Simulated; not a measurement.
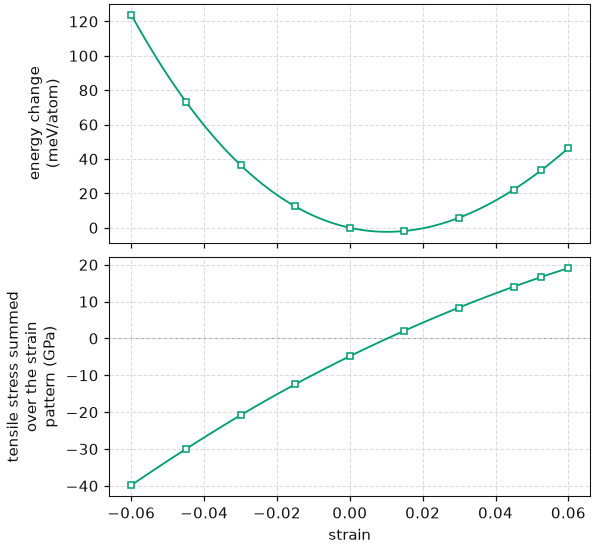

The plot gives the computed energy change and tensile stress summed over the strain pattern against strain for Mo, space group Im-3m (No. 229).

Cell as given: a = 2.721 Å, b = 2.721 Å, c = 2.721 Å, α = 109.47°, β = 109.47°, γ = 109.47°; 1 atom.

Calculation: homogeneous strain of a crystal along one Voigt pattern with engineering shear, fractional coordinates fixed, by plane-wave density functional theory with PAW datasets, free energies less that of the undisturbed cell; scalar-relativistic. Level: PBE, no spin polarisation.

| setting | value |
| --- | --- |
| wave cutoff | 420 eV |
| k mesh | 22×22×22 |
| occupations | Gaussian |
| smearing width | 0.15 eV |
| k shift | (0, 0, 0) (mesh steps) |
| start | as given |
| strain pattern | (0, 1, 0, 0, 0, 0) (xx yy zz yz xz xy with engineering shear) |

Tabulate the plotted points.

```
 strain  energy change (meV/atom)  tensile stress summed over the strain pattern (GPa)
-0.0600                       124                                                -39.8
-0.0450                        73                                                -30.0
-0.0300                        36                                                -20.8
-0.0150                        12                                                -12.4
 0.0000                         0                                                 -4.8
 0.0150                        -2                                                  2.1
 0.0300                         6                                                  8.4
 0.0450                        22                                                 14.1
 0.0525                        33                                                 16.7
 0.0600                        46                                                 19.1
```

Limits of the calculation: reference crystal is not relaxed.

Cost: 10 of the runs behind this (PBE single point) needed 1.7 to 9.4 s of wall time each (median 8.8 s), on one thread of AMD EPYC 9R45 (Zen 5) or Arm Neoverse V1. Launch command: `dft run input.yaml --threads 1 --pin off --max-ram 2560MiB --backend cpu --events-out ev --progress --plain --runs-dir out`. The hosts were shared with other jobs. The program was a development build.
